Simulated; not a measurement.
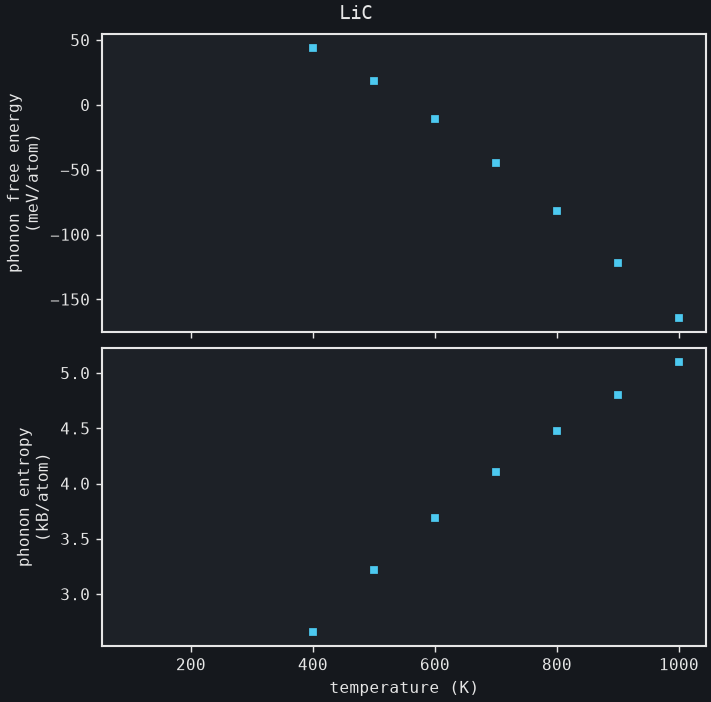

The plot gives the computed phonon free energy and phonon entropy against temperature for LiC, space group Immm (No. 71).

Structure:
```yaml
crystal:
  lattice:
    - [-1.78658, 2.40230, 2.65229]
    - [1.78658, -2.40230, 2.65229]
    - [1.78658, 2.40230, -2.65229]
  atoms:
    - { symbol: Li, position: [0.73858, 0.23858, 0.50000] }
    - { symbol: Li, position: [0.26142, 0.76142, 0.50000] }
    - { symbol: C, position: [0.13080, 0.00000, 0.13080] }
    - { symbol: C, position: [0.86920, 0.00000, 0.86920] }
```

How it was computed, with an electronic-structure code: plane-wave density functional theory, PAW datasets, Gaussian smearing 0.05 eV: harmonic lattice thermodynamics at fixed volume from displacements in the supercell given; kB is Boltzmann's constant. Level: PBEsol, no spin polarisation.

| setting | value |
| --- | --- |
| PAW set | soft_2 |
| wave cutoff | 420 eV |
| symmetry use | detected |
| k mesh of unit cell | 8×8×8 |
| supercell | (2, 2, 2) |

The points at temperature 100 K, 200 K and 300 K are left out of the plot. What values does the calculation give there?

```tsv
temperature (K)	phonon free energy (meV/atom)	phonon entropy (kB/atom)
100	84	0.297
200	78	1.161
300	64	1.979
```

Time and hardware: the PBEsol phonon run behind this needed 78 s of wall time on 4 threads of Arm Neoverse V2, with a peak memory of 1.6 GiB. The command was `dft run input.yaml --threads 4 --pin off --max-ram 7168MiB --backend cpu --events-out ev --progress --plain --runs-dir out`. The host was shared, and the program was a development build.
